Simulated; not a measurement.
# Mending a single-point calculation on Cu₂O

System: Cu₂O (Cmm2, 6 atoms in the cell).
Method of run A: DFT, PBEsol, plane waves, PAW.

The structure derives from an entry of the Crystallography Open Database. Text and figures count atoms from 1; the logs count them from 0 in places.

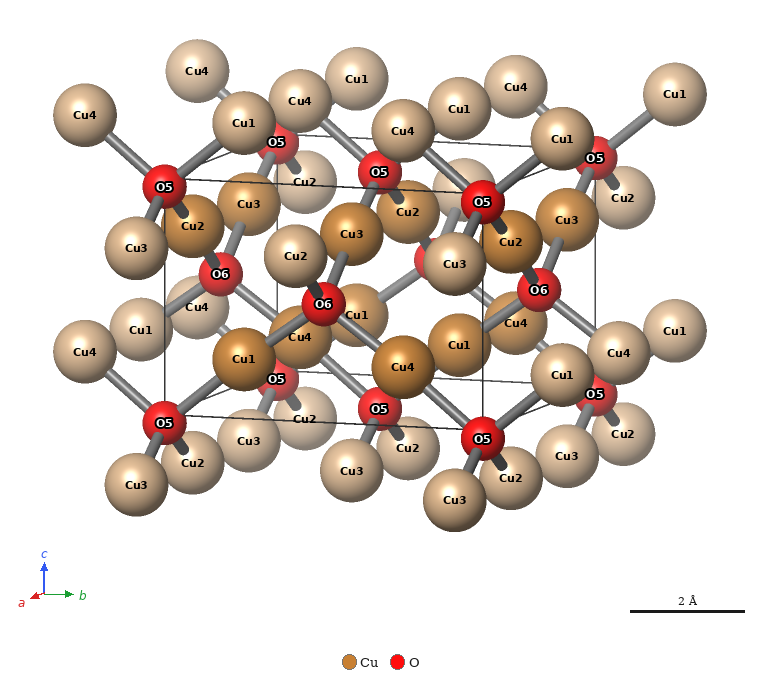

Fig. 1: The input geometry (ball-and-stick view of the cell 2 times as large as that of the calculation, set on its symmetry axes, seen slightly off an axis; neighbours outside the cell are drawn fainter; atoms are numbered from 1 in the order of the input). An atom can appear more than once, as a periodic image. Near neighbours in the periodic cell (some may lie outside the picture): Cu has 2 O at 1.75 to 1.92 Å; O has 4 Cu at 1.75 to 1.92 Å.

## Input, run A
```yaml
crystal:
  lattice:
    - [4.2223528011, 0.0, 0.0]
    - [0.0, 4.2223528011, 0.0]
    - [0.0, 0.0, 4.2223528011]
  atoms:
    - { symbol: Cu, position: [0.25, 0.25, 0.25] }
    - { symbol: Cu, position: [0.25, 0.75, 0.75] }
    - { symbol: Cu, position: [0.75, 0.75, 0.25] }
    - { symbol: Cu, position: [0.75, 0.25, 0.75] }
    - { symbol: O, position: [0.0, -0.0355252171, 0.0] }
    - { symbol: O, position: [0.5, 0.5, 0.5] }
basis:
  ecutwfc: 420
kpoints:
  mp_grid: { grid: [8, 8, 8] }
hamiltonian:
  xc: pbesol
scf:
  occupations: { method: gaussian, width: 0.05 }
  max_iter: 50
output:
  forces: true
  eigenvalues: true
  stress: true
magnetization:
  spin_polarized: many
```

Command:
```bash
dft run input.yaml --threads 2 --pin off --max-ram 5120MiB --backend cpu --events-out ev --progress --plain --runs-dir out
```

Hardware: 2 threads of Arm Neoverse V1, 24 GiB of memory available, shared host.

## Output (run A)
```
Error: YAML parse error: error: line 27 column 19: invalid boolean (strict mode expects true/false)
  --> <input>:27:19
   |
25 |   stress: true
26 | magnetization:
27 |   spin_polarized: many
   |                   ^ invalid boolean (strict mode expects true/false)
```

Diagnose this run and give a change of the input that cures it.

This input holds a deliberate fault: a value of the wrong type (`magnetization.spin_polarized`). The program refused the input: “YAML parse error: error: line 27 column 19: invalid boolean (strict mode expects true/false) --> <input>:27:19 | 25 | stress: true 26 | magnetization: 27 | spin_polarized: many | ^ invalid boolean (strict mode expects true/false)”

A run of the same system that converges differs from this input as follows (lines with − go, lines with + come):
```diff
-  max_iter: 50
-magnetization:
-  spin_polarized: many
```

## Output, shortened to warnings, some set-up lines, iterations and results (run B)
```
Basis set: ecut = 420 eV, 1419 PW (Γ), exchange–correlation on 60×60×60 points (8 copies of the dense FFT grid, shifted against one another)
Symmetry: 4 space group operations
k-points: 105 of 512 (time reversal used)
Initial density: superposition of atomic densities (neutral atoms: chi_scale 0, normalization atom), corrected by the library's trained network
[...]
SCF iter   1: F=—  HF=-27473.793094 eV  |F-HF|=—  |Δ(HF+E_count)|=         —  Δρ=2.01e-2  dr2=1.99e-1  ethr=1.77e-3  ⟨swp⟩=6.1  Hψ=20399  notcnv=0  defer=16
SCF iter   2: F=—  HF=-27473.760471 eV  |F-HF|=—  |Δ(HF+E_count)|=   3.26e-2  Δρ=9.80e-3  dr2=3.73e-2  ethr=2.26e-4  ⟨swp⟩=2.3  Hψ=9864  notcnv=0  defer=308
SCF iter   3: F=—  HF=-27473.746551 eV  |F-HF|=—  |Δ(HF+E_count)|=   1.39e-2  Δρ=4.08e-3  dr2=8.48e-3  ethr=4.23e-5  ⟨swp⟩=2.0  Hψ=9881  notcnv=0  defer=203
SCF iter   4: F=—  HF=-27473.745223 eV  |F-HF|=—  |Δ(HF+E_count)|=   1.33e-3  Δρ=1.45e-3  dr2=1.33e-3  ethr=9.63e-6  ⟨swp⟩=1.8  Hψ=6304  notcnv=0  defer=203
SCF iter   5: F=—  HF=-27473.745113 eV  |F-HF|=—  |Δ(HF+E_count)|=   1.10e-4  Δρ=1.10e-3  dr2=6.16e-4  ethr=1.52e-6  ⟨swp⟩=2.0  Hψ=7354  notcnv=0  defer=203
SCF iter   6: F=—  HF=-27473.745032 eV  |F-HF|=—  |Δ(HF+E_count)|=   8.17e-5  Δρ=4.46e-4  dr2=7.63e-5  ethr=7.00e-7  ⟨swp⟩=2.0  Hψ=7225  notcnv=0  defer=203
SCF iter   7: F=—  HF=-27473.744949 eV  |F-HF|=—  |Δ(HF+E_count)|=   8.23e-5  Δρ=9.52e-5  dr2=5.44e-6  ethr=8.67e-8  ⟨swp⟩=2.0  Hψ=7521  notcnv=0  defer=203
SCF iter   8: F=—  HF=-27473.744949 eV  |F-HF|=—  |Δ(HF+E_count)|=   2.61e-7  Δρ=3.87e-5  dr2=8.71e-7  ethr=6.18e-9  ⟨swp⟩=2.4  Hψ=7822  notcnv=0  defer=203
SCF iter   9: F=-27473.744949 eV  HF=-27473.744949 eV  |F-HF|=8.86e-8  |Δ(HF+E_count)|=   7.09e-9  Δρ=1.22e-5  dr2=9.72e-8  ethr=1.14e-10  ⟨swp⟩=6.1  Hψ=21999  notcnv=0
SCF 1 converged in 9 iterations: F = -27473.744949 eV  dr2 = 9.72e-8
SCF converged after 9 iterations
Free energy (F): -27473.744949 eV
Harris-Foulkes:  -27473.744949 eV  (|F-HF|=8.86e-8)
Internal energy: -27473.744949 eV  (E = F + TS)
E sigma→0 (E₀):  -27473.744949 eV
Fermi energy:    11.568473 eV
--- Per-component energies (eV) ---
  E_band       = -1808.272288
  E_kinetic    = 1545.343306
  E_local      = -19554.674617  (includes V_loc(G=0)·N_el)
  E_nonlocal   = 1683.235368
  E_hartree    = 8524.183290
  E_xc         = -494.803384
  E_vxc        = -639.344701  (∫ρ·V_xc dr)
  E_paw        = -6822.818286  (= ΣΔE_a)
  E_vpaw       = -1891.220262  (= ΣTr[D̂ρ^β])
  E_aug_tail   = 0.006018  (compensation charges beyond the density's cutoff)
  E_ewald      = -12355.112029
  E_core_change = 0.895385  (= ΣΔE_core)
  E_smearing   = -0.000000  (= −TS)
  E_closure    = -0.000000  (closes the sum)
  Σ components = -27473.744949   (vs F -27473.744949, Δ=0.00e0)
--- Forces (eV/Å), atoms counted from 1 ---
  atom   1  Cu    -0.43913351    -0.62032432    -0.43913351
  atom   2  Cu     0.73023803    -0.80587779    -0.73023803
  atom   3  Cu    -0.73023803    -0.80587779     0.73023803
  atom   4  Cu     0.43913351    -0.62032432     0.43913351
  atom   5  O     -0.00000000     2.65598585    -0.00000000
  atom   6  O     -0.00000000     0.19640365     0.00000000
  max |Σ_I F_I| component: 1.47e-5 eV/Å
--- Stress (GPa, compression-positive) ---
        1.571663       0.000000      -5.444258
       -0.000000      -0.038385      -0.000000
       -5.444258      -0.000000       1.571663
  P = ⅓ Tr σ = 1.0350 GPa (10.350 kbar)
```

## The two runs side by side

```tsv
quantity	run A	run B
outcome	refused	converged
free energy per atom (eV)	–	−4578.9575
gap on the mesh (eV)	–	0.54
pressure (GPa)	–	1.03
volume per atom (Å³)	–	12.55
largest force (eV/Å)	–	2.656
SCF iterations	–	9
irreducible k-points	–	105
plane waves at Γ	–	1419
```
